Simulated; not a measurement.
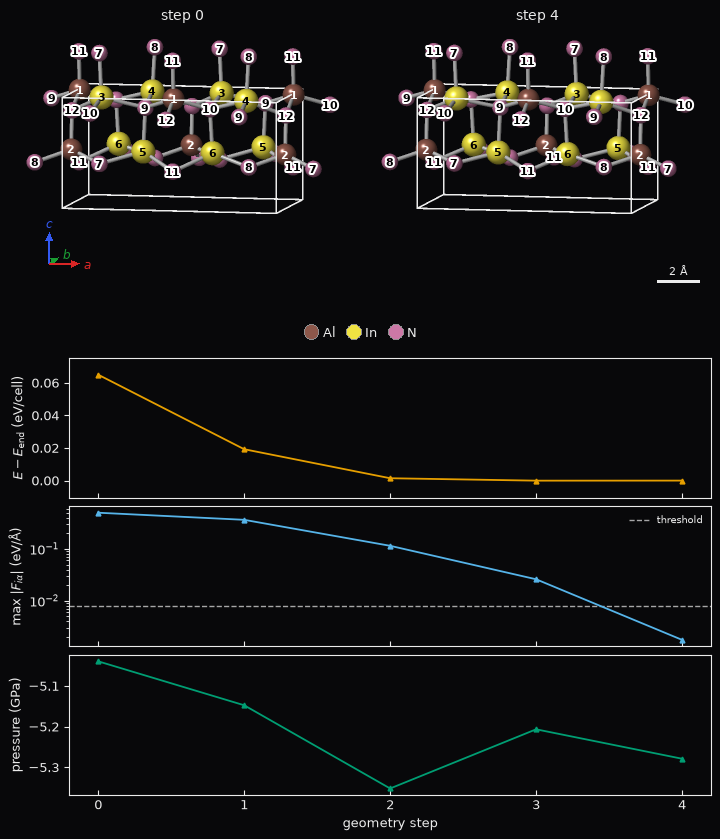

First and last geometry of a relaxation of a crystal of AlIn$_{2}$N$_{3}$ (set up in Cmc2_1), with the history of the run. Style: ball-and-stick. Shown: the conventional cell (2 times the calculation's cell), slightly off an axis. Lengths and directions refer to the drawn axes.

Case: biaxial strain in the a-b plane of +3.0 %; c and atoms relaxed.

Method: DFT PBE, scalar-relativistic, plane waves, PAW. Set-up: plane-wave cutoff 420 eV; k-point mesh 6 × 6 × 6; occupations gaussian; smearing width 0.02 eV; no spin polarisation; cell relaxed at fixed a, b, gamma; force threshold 0.008 eV/Å; at most 40 steps.

**Read the history and describe the run.**

The run was cut off at its time limit before it had confirmed the relaxation, so the last structure need not be the relaxed one. The largest moves relative to the cell, 0.036 Å, are those of In3, In4, In5 and In6. In4 goes roughly along −c. By element the largest moves are In 0.036 Å, N 0.031 Å, Al 0.007 Å. The volume changes by −0.3 %, with a unchanged at 10.599 Å, b unchanged at 6.100 Å, c 5.401 → 5.387 Å (−0.3 %). Some distances before and after: In3–N7 2.154 → 2.209 Å, Al1–N11 1.888 → 1.921 Å, In3–N12 2.238 → 2.217 Å, Al1–N12 1.953 → 1.935 Å. The space group stays Cmc2_1 (No. 36). After 4 geometry steps the energy has fallen by 65.0 meV per cell of the calculation. The largest force component goes from 0.5 to 0.0018 eV/Å. The pressure goes from −5.04 to −5.28 GPa.

```
step  E − E(0), meV/atom  largest force component, eV/Å  pressure, GPa  volume, Å³/atom
   0                0.00                         0.4994          -5.04           14.552
   1               -3.81                         0.3643          -5.15           14.529
   2               -5.30                         0.1149          -5.35           14.525
   3               -5.42                         0.0260          -5.21           14.504
   4               -5.42                         0.0018          -5.28           14.514
```

Time and hardware: the PBE cell relaxation behind this (12 atoms in its input) was stopped at its time limit after 7.3 min of wall time on 2 threads of AMD EPYC (Zen 3), with a peak memory of 0.71 GiB. Launch command: `dft run input.yaml --threads 2 --pin off --max-ram 5120MiB --backend cpu --events-out ev --progress --plain --runs-dir out`. The host was shared, and the program was a development build.
